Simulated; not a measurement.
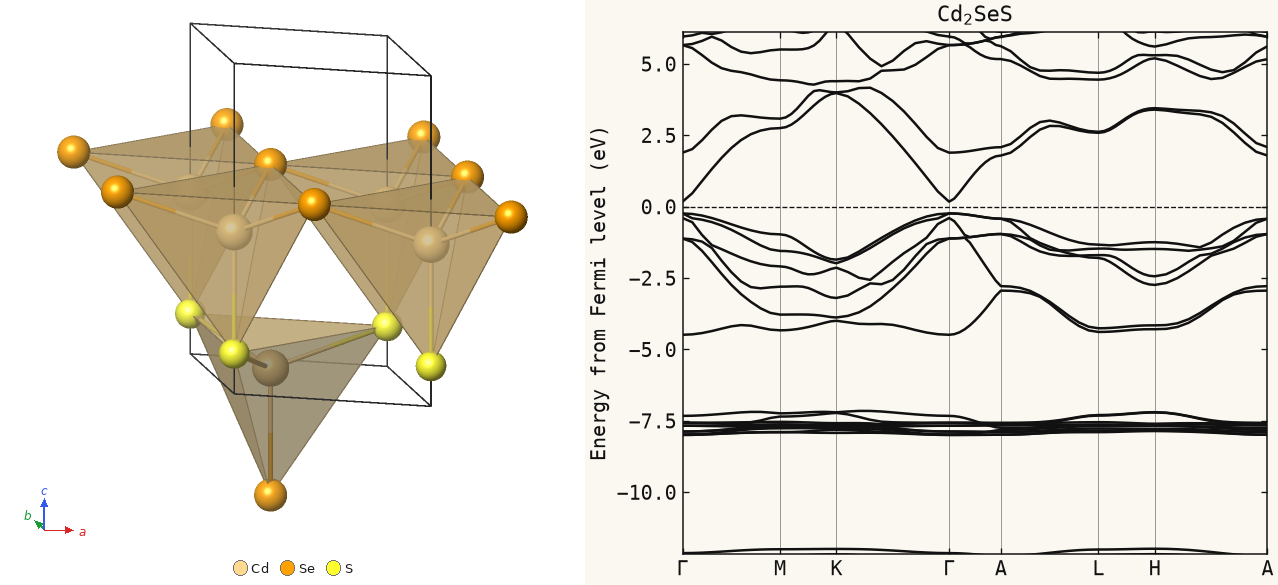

Band structure, beside the structure. Energies are counted from the Fermi level. The path runs straight from each named point to the next.

System: Cd2SeS, space group P3m1, 4 atoms in the cell; a = 4.298 Å, c = 7.008 Å (hexagonal axes).

Method: LDA, all-electron LAPW, no spin polarisation, no spin-orbit coupling, 7×7×4 k mesh.

### Is there a gap? Give its size, its kind and where the band edges lie.

The material is gapped. The gap along this path is 0.41 eV and direct: both edges lie at Γ.

### How much do the top valence band and the lowest conduction band disperse along the path?

The top valence band spans 1.6 eV and the lowest conduction band 3.8 eV.

### How many bands meet at the valence-band top?

Two bands meet at the valence-band top at Γ: it is doubly degenerate (spin aside). The next level lies only 0.16 eV lower.

### What are the direct gaps at L, A and M?

The direct gaps are 3.92 eV at L, 2.21 eV at A and 3.72 eV at M.

Spin-orbit coupling is left out, which matters for Se. LDA, GGA and most meta-GGA functionals understate gaps. The cell is at −5 GPa in this functional. The cell comes from a database of computed structures, and whether it is the stable form of this composition wasn't checked.

Time and hardware: the LDA band structure behind this (4 atoms in its input) needed 28 s (wall time) on 2 threads of Intel Xeon Platinum 8488C (Sapphire Rapids), with a peak memory of 0.51 GiB. Launch command: `dft run input.yaml --threads 2 --pin off --max-ram 6144MiB --backend cpu --events-out ev --progress --plain --runs-dir out`. The host was shared with other jobs. The program was a development build.
